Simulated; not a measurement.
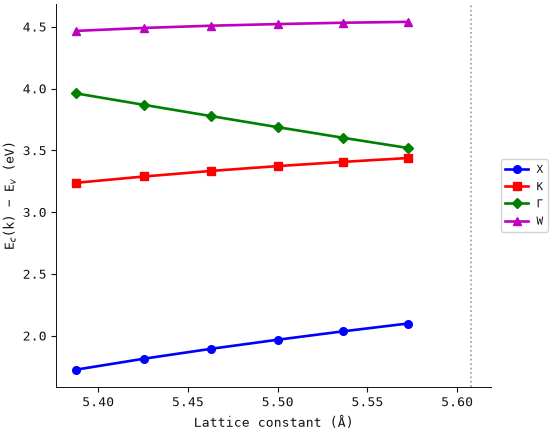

Lowest conduction level at each named k point, counted from the valence-band top at X. One run is left out (dotted line).

System: rocksalt BaO, space group Fm-3m, 2 atoms in the primitive cell. The cell is scaled uniformly. Computed with an electronic-structure code: PBE, built-in PAW, no spin polarisation, no spin-orbit coupling, 8×8×8 k mesh, 420 eV cutoff, Fermi-Dirac smearing of 0.05 eV.

```csv
cell,X (eV),K (eV),Γ (eV),W (eV)
a = 5.388 Å,1.73,3.24,3.96,4.47
a = 5.426 Å,1.81,3.29,3.87,4.49
a = 5.463 Å,1.90,3.33,3.78,4.51
a = 5.500 Å,1.97,3.37,3.69,4.52
a = 5.536 Å,2.04,3.41,3.60,4.53
a = 5.572 Å,2.10,3.44,3.52,4.54
```

Question: What does the missing run, at a = 5.608 Å, give?

Answer: Fits through the other points against the logarithm of the volume give 2.18 eV at X, 3.48 eV at K, 3.43 eV at Γ and 4.56 eV at W (straight lines). The run itself gives 2.16, 3.46, 3.44 and 4.54 eV, within 0.02 eV of the estimates.

Question: What are the deformation potentials dE/d ln V?

Answer: Straight lines against ln V have slopes of +3.6 eV at X, +1.9 eV at K, −4.3 eV at Γ and +0.6 eV at W.

Spin-orbit coupling is left out, which matters for Ba. LDA, GGA and most meta-GGA functionals understate gaps.

Wall-clock times with 2 atoms in the input: PBE single point (6 runs), 0.86 to 1.6 s each on one thread of Intel Xeon at 2.3 GHz; PBE band structure, 1.5 s on 2 threads of Arm Neoverse V2. Each time covers all that its run computed. The hosts were shared with other jobs. The program was a development build.
